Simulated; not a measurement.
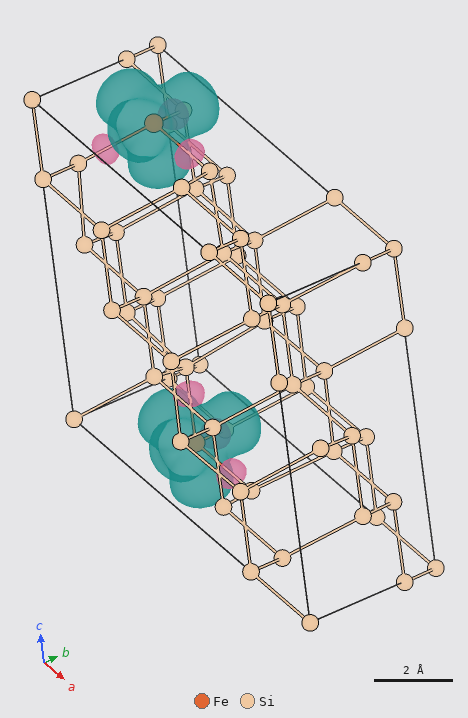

The picture shows: FeSi₃₁ (cell charge −1, with a compensating background) (cell with a defect). Isosurfaces of the spin density at +0.008 (teal) and −0.008 e/Å³ (pink), seen slightly off an axis. Sticks mark near contacts.

Spin-polarised.

All numbers below come from DFT PBEsol, scalar-relativistic, plane waves, PAW.

Core electrons are frozen (PAW), and the valence fields are smoothed inside the atomic spheres.

Question: Describe the spin distribution.

Answer: The largest spin moments sit on Fe: +0.6 μB in one cell of 32 atoms: with much of the spin spread outside that site. The cell of the calculation (32 atoms) carries 1.0 μB of net spin moment.

Timing: a run of the PBEsol relaxation behind this (32 atoms in its input) needed 90 s (wall time) on 4 threads of Arm Neoverse V2, with a peak memory of 1.8 GiB. The host was shared, so the time is rough. The program was a development build.
